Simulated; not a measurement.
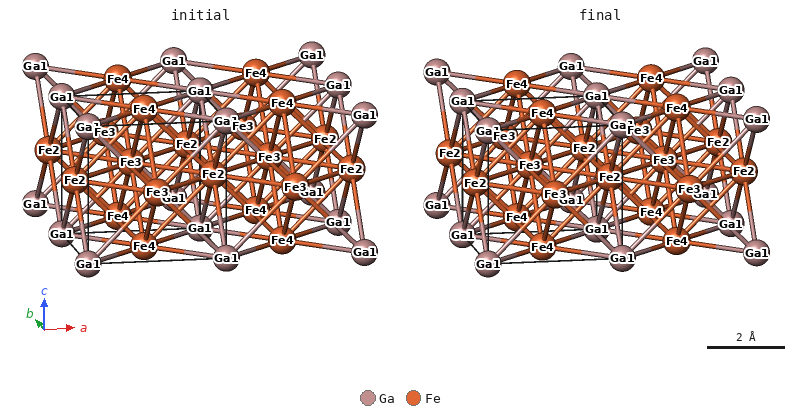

The structure of a crystal of GaFe$_{3}$ (set up in Pm-3m) (coarse preliminary run) before (left) and after (right) a relaxation, at one scale.

A ball-and-stick model of the cell of the calculation, repeated 2 × 2 × 1 with one cell outlined, seen slightly off an axis.

Computed with DFT PBEsol, scalar-relativistic, plane waves, PAW. Set-up: plane-wave cutoff 420 eV; k-point mesh 6 × 6 × 6; occupations gaussian; smearing width 0.1 eV; collinear spin; cell and atoms relaxed; force threshold 0.05 eV/Å; at most 80 steps.

### What changed between the two?

The atoms keep their places relative to the cell (all moves are under 0.005 Å). Cell: a = b = c 3.701 → 3.595 Å (−2.9 %). Volume −8.4 %. Some distances before and after: Ga1–Fe2 2.617 → 2.542 Å, Fe2–Fe3 2.617 → 2.542 Å. The space group stays Pm-3m (No. 221). After 2 accepted moves (3 points after the start) the energy has fallen by 46.4 meV per atom. All forces vanish by symmetry, so only the cell relaxes. Pressure: −13.49 GPa at the start and 0.40 GPa at the end. At 1 point the geometry stayed and the basis and grid were re-selected for the new cell (energy shift of 0.5 meV per atom at most each time).

Cost: a run of the PBEsol cell relaxation behind this (4 atoms in its input) took 27 s on one thread of Arm Neoverse V1, with a peak memory of 0.38 GiB. Command: `dft run input.yaml --threads 1 --pin off --max-ram 2560MiB --backend cpu --events-out ev --progress --plain --runs-dir out`. The host was shared with other jobs. The program was a development build.
